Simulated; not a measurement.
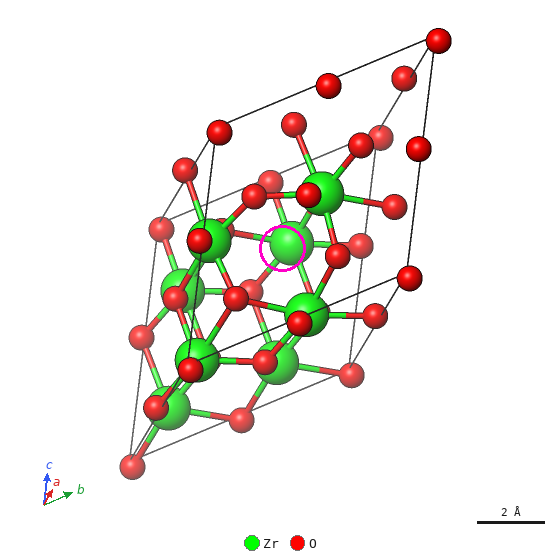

The image is a ball-and-stick drawing of a crystal, viewed from a general direction. The supercell is outlined; an atom on or near a face, edge or corner is repeated at each equivalent position. The host is ZrO₂, in a cell of 24 sites, and the cell carries a charge of +1. A ring marks the defect's site.

### Which defect is modelled here, and what are its neighbours?

An oxygen vacancy. Around the empty site lie five O and four Zr at about 2.2 to 2.4 Å.

Theory: DFT PBE, scalar-relativistic, plane waves, PAW. Numerical settings: E_cut = 420 eV, 2×2×2 k-mesh, Gaussian smearing of 0.01 eV, collinear spins.

### Does a spin moment come with the defect?

Yes, a net moment of 1.0 μB per cell in this solution.

The atoms were relaxed in the host's cell with DFT PBE, scalar-relativistic, plane waves, PAW.

Run time: the PBE relaxation behind this (23 atoms in its input) took 30 s of wall time on 4 threads of Arm Neoverse V1, with a peak memory of 1.2 GiB. The machine was shared, so the time is rough. The program was a development build.
